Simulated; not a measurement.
A series of calculations on NbN

## 1. Vibrations

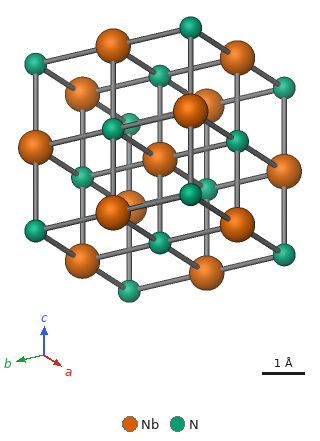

Normal modes of a crystal of NbN relaxed at 9 GPa, at the zone centre. Style: ball-and-stick. Shown: the conventional cell (4 times the calculation's cell), from a free direction. Lengths and directions refer to the drawn axes.

Computed with an electronic-structure code, DFT LDA, scalar-relativistic, plane waves, PAW.

The input:
```yaml
crystal:
  lattice:
    - [0.0, 2.1608627675, 2.1608627675]
    - [2.1608627675, 0.0, 2.1608627675]
    - [2.1608627675, 2.1608627675, 0.0]
  atoms:
    - { symbol: Nb, position: [0.5, 0.5, 0.5] }
    - { symbol: "N", position: [0.0, 0.0, 0.0] }
basis:
  ecutwfc: 420
kpoints:
  mp_grid: { grid: [16, 16, 16] }
hamiltonian:
  xc: lda
scf:
  occupations: { method: fermi_dirac, width: 0.15 }
output:
  eigenvalues: true
phonons:
  method: dfpt
  eigenvectors: true
```

Run as
```bash
dft run input.yaml --threads 1 --pin off --max-ram 3072MiB --backend cpu --events-out ev --progress --plain --runs-dir out
```

The frequencies depend somewhat on the k-mesh and the smearing.

Give the spectrum at this point.

The calculation's cell holds 2 atoms, so there are 3 optical modes, in 1 level. The optical modes span T₁u. No level is unstable.

```csv
level,symmetry,frequency (cm⁻¹),activity
1,T₁u,452,infrared-active
```

In this calculation the crystal has no gap, so free carriers would screen its infrared response.

The modes drawn as arrows (one member of each degenerate set):

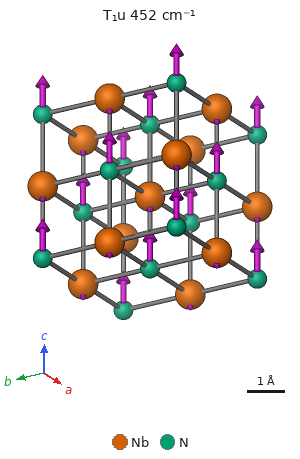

## 2. Vibrations

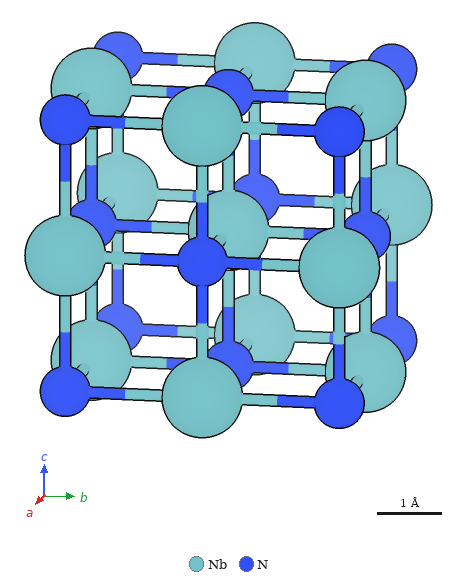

Phonons of solid NbN at 0.98 times its rest volume, at the zone centre. Style: ball-and-stick. Shown: the conventional cell (4 times the calculation's cell), slightly off an axis. Lengths and directions refer to the drawn axes.

Level of theory: DFT PBE, scalar-relativistic, plane waves, PAW.

Input
```yaml
crystal:
  lattice:
    - [0.0, 2.1967392243, 2.1967392243]
    - [2.1967392243, 0.0, 2.1967392243]
    - [2.1967392243, 2.1967392243, 0.0]
  atoms:
    - { symbol: Nb, position: [0.5, 0.5, 0.5] }
    - { symbol: "N", position: [0.0, 0.0, 0.0] }
basis:
  ecutwfc: 420
kpoints:
  mp_grid: { grid: [16, 16, 16] }
hamiltonian:
  xc: pbe
scf:
  occupations: { method: fermi_dirac, width: 0.15 }
output:
  eigenvalues: true
phonons:
  method: dfpt
  eigenvectors: true
```

Run as
```bash
dft run input.yaml --threads 1 --pin off --max-ram 3072MiB --backend cpu --events-out ev --progress --plain --runs-dir out
```

The frequencies depend somewhat on the k-mesh and the smearing.

### Give the spectrum at this point.

The calculation's cell holds 2 atoms, so there are 3 optical modes, in 1 level. The optical modes span T₁u. No level is unstable.

```json
{"level": "1", "symmetry": "T₁u", "frequency (cm⁻¹)": "401", "activity": "infrared-active"}
```

In this calculation the crystal has no gap, so free carriers would screen its infrared response.

The displacement patterns (one member of each degenerate set):

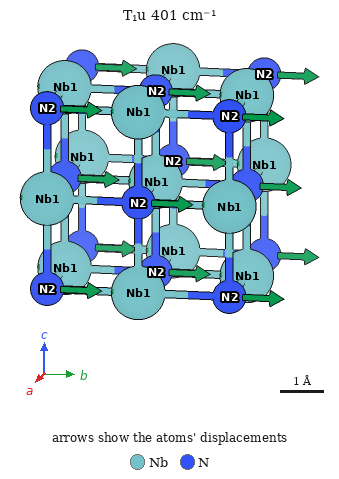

## 3. One mode

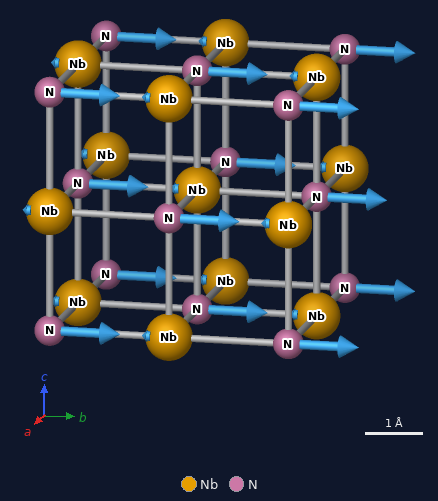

One vibrational mode of solid NbN relaxed at −1 GPa at the zone centre. The blue arrows give the relative displacements of the atoms. A ball-and-stick model of the conventional cell (4 times the calculation's cell), seen slightly off an axis. Lengths and directions refer to the drawn axes.

Level of theory: DFT LDA, scalar-relativistic, plane waves, PAW.

The input:
```yaml
crystal:
  lattice:
    - [0.0, 2.1806240295, 2.1806240295]
    - [2.1806240295, 0.0, 2.1806240295]
    - [2.1806240295, 2.1806240295, 0.0]
  atoms:
    - { symbol: Nb, position: [0.5, 0.5, 0.5] }
    - { symbol: "N", position: [0.0, 0.0, 0.0] }
basis:
  ecutwfc: 420
kpoints:
  mp_grid: { grid: [16, 16, 16] }
hamiltonian:
  xc: lda
scf:
  occupations: { method: fermi_dirac, width: 0.15 }
output:
  eigenvalues: true
phonons:
  method: dfpt
  eigenvectors: true
```

Launched with:
```bash
dft run input.yaml --threads 1 --pin off --max-ram 3072MiB --backend cpu --events-out ev --progress --plain --runs-dir out
```

The frequencies depend somewhat on the k-mesh and the smearing.

**What mode is this, and where does it lie in the spectrum?**

This is the T₁u mode (triply degenerate; one member of the set is drawn) at 417 cm⁻¹, the only optical level, infrared-active by symmetry. The N sublattice moves against the Nb sublattice, along b; it stretches short N–Nb bonds (2.18 Å); the kinetic energy is shared as N 87 %, Nb 13 %. In this calculation the crystal has no gap, so free carriers would screen its infrared response.

## 4. One mode

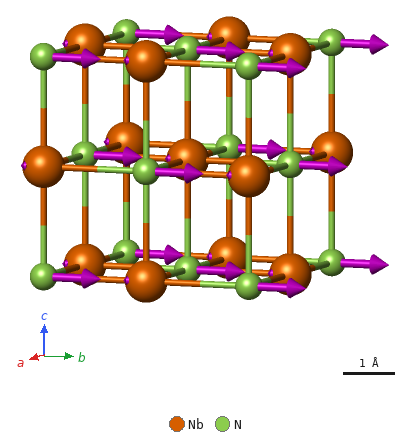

One vibrational mode of crystalline NbN relaxed at 7 GPa at the zone centre. Displacements are drawn as purple arrows; their common scale and sign are arbitrary. A ball-and-stick model of the conventional cell (4 times the calculation's cell), seen slightly off an axis. Lengths and directions refer to the drawn axes.

Computed with an electronic-structure code, DFT PBE, scalar-relativistic, plane waves, PAW. Set-up: plane-wave cutoff 420 eV; k-point mesh 16 × 16 × 16; occupations fermi dirac; smearing width 0.15 eV; target pressure 7 GPa; no spin polarisation.

The frequencies depend somewhat on the k-mesh and the smearing.

Describe the mode and give its frequency.

Answer. This is the T₁u mode (triply degenerate; one member of the set is drawn) at 12.1 THz, the only optical level, infrared-active by symmetry. The N sublattice moves against the Nb sublattice, along b; it stretches short N–Nb bonds (2.20 Å); the kinetic energy is shared as N 87 %, Nb 13 %. In this calculation the crystal has no gap, so free carriers would screen its infrared response.

## 5. Softest mode

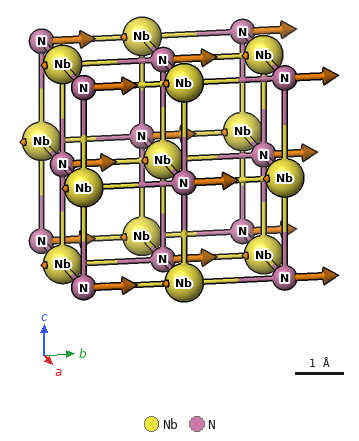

The lowest optical mode of solid NbN relaxed at 18 GPa, space group Fm-3m (No. 225), at the zone centre. The orange arrows give the relative displacements of the atoms. Style: ball-and-stick. Shown: the conventional cell (4 times the calculation's cell), slightly off an axis. Lengths and directions refer to the drawn axes.

Computed with an electronic-structure code, DFT PBE, scalar-relativistic, plane waves, PAW.

Input file:
```yaml
crystal:
  lattice:
    - [0.0, 2.1731927922, 2.1731927922]
    - [2.1731927922, 0.0, 2.1731927922]
    - [2.1731927922, 2.1731927922, 0.0]
  atoms:
    - { symbol: Nb, position: [0.5, 0.5, 0.5] }
    - { symbol: "N", position: [0.0, 0.0, 0.0] }
basis:
  ecutwfc: 420
kpoints:
  mp_grid: { grid: [16, 16, 16] }
hamiltonian:
  xc: pbe
scf:
  occupations: { method: fermi_dirac, width: 0.15 }
output:
  eigenvalues: true
phonons:
  method: dfpt
  eigenvectors: true
```

Launched with:
```bash
dft run input.yaml --threads 1 --pin off --max-ram 3072MiB --backend cpu --events-out ev --progress --plain --runs-dir out
```

The frequencies depend somewhat on the k-mesh and the smearing.

Is this crystal at a minimum with respect to the drawn distortion?

Answer. Yes: this softest mode has a real frequency, and so have all others here. That speaks for this wave vector alone: the rest of the zone isn't judged here. This is the T₁u mode (triply degenerate; one member of the set is drawn) at 442 cm⁻¹, the only optical level, infrared-active by symmetry. The N sublattice moves against the Nb sublattice, along b; it stretches short N–Nb bonds (2.17 Å); the kinetic energy is shared as N 87 %, Nb 13 %. In this calculation the crystal has no gap, so free carriers would screen its infrared response.

## 6. Softest mode

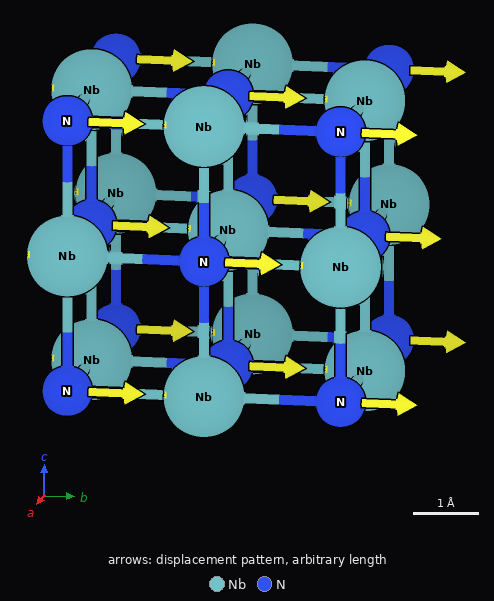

The lowest optical mode of a crystal of NbN relaxed at 35 GPa, space group Fm-3m (No. 225), at the zone centre. The yellow arrows give the relative displacements of the atoms. Style: ball-and-stick. Shown: the conventional cell (4 times the calculation's cell), slightly off an axis. Lengths and directions refer to the drawn axes.

These are results of DFT PBE, scalar-relativistic, plane waves, PAW, not measurements. Set-up: plane-wave cutoff 420 eV; k-point mesh 16 × 16 × 16; occupations fermi dirac; smearing width 0.15 eV; target pressure 35 GPa; no spin polarisation.

The frequencies depend somewhat on the k-mesh and the smearing.

Is this crystal at a minimum with respect to the drawn distortion?

Answer. Yes: this softest mode has a real frequency, and so have all others here. That speaks for this wave vector alone: the rest of the zone isn't judged here. This is the T₁u mode (triply degenerate; one member of the set is drawn) at 14.8 THz, the only optical level, infrared-active by symmetry. The N sublattice moves against the Nb sublattice, along b; it stretches short N–Nb bonds (2.14 Å); the kinetic energy is shared as N 87 %, Nb 13 %. In this calculation the crystal has no gap, so free carriers would screen its infrared response.

Wall-clock times: PBE phonon run (4 runs), 13 to 14 s each on one thread of AMD EPYC 9R45 (Zen 5); LDA phonon run (2 runs), 38 to 39 s each on one thread of Intel Xeon Platinum 8259CL (Skylake/Cascade Lake). The times give a sense of scale, and aren't a controlled comparison. The hosts were shared with other jobs. The program was a development build.
